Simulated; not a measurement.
The input:

```
crystal:
  lattice:
    - [3.80557484, 0.0, 0.0]
    - [0.0, 3.32232724, 0.0]
    - [0.0, 0.0, 7.96351773]
  atoms:
    - { symbol: V, position: [0.0, 0.5, 0.1148], spin: 2.0 }
    - { symbol: V, position: [0.5, 0.0, 0.8852], spin: -2.0 }
    - { symbol: Cl, position: [0.0, 0.0, 0.3279] }
    - { symbol: Cl, position: [0.5, 0.5, 0.6721] }
    - { symbol: O, position: [0.0, 0.0, 0.9542] }
    - { symbol: O, position: [0.5, 0.5, 0.0458] }
kpoints:
  mp_grid: { grid: [5, 5, 3], shift: [0.5, 0.0, 0.0] }
magnetization:
  spin_polarized: true
scf:
  occupations: { method: gaussian, width: 0.1383 }
  lower_state_search: "off"
  max_iter: 200
hamiltonian:
  pseudopotentials: { kind: paw }
  xc: pbe
  hubbard:
    projectors: all-electron-ortho-atomic
    sites: [{ species: V, l: d, u_eff: 2.78 }]
basis:
  ecutwfc: 420
  fft_grid_basis: typed
output:
  forces: true
  stress: true
  eigenvalues: true
  bader: true
  populations: true
  elf: true
  write_potential: true
  volumetric_format: npy
  dos:
    e_range: [-12, 8]
    de: 0.05
    projected: { site_lists: { Cl: [Cl], O: [O], V: [V] } }
checkpoint:
  read: saved_state
```

What Bader charges does it give?

The Bader charges are V +1.86 e, Cl −0.61 e and O −1.25 e. Summed over the cell, V gives up most (3.7 e) and O takes most (2.5 e). Cl has the largest basins, 29.3 Å³ on average, and V the smallest, 8.8 Å³.

This magnetic state lies 3 meV an atom above the lowest one found.

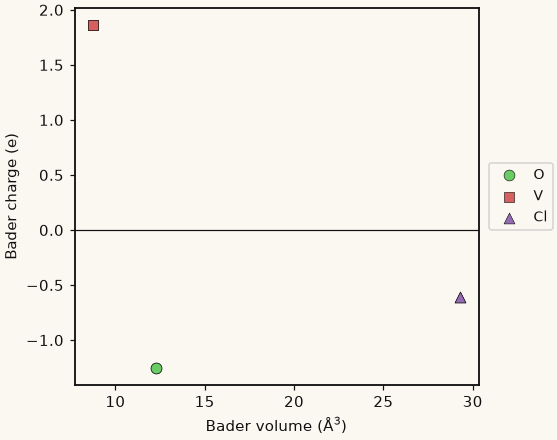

Bader charges of the atoms (positive: electrons lost), against the volumes of their basins.

Cost: the run behind this (6 atoms in its input) took 41 s (wall time) on one thread (processor not recorded). The program was a development build.
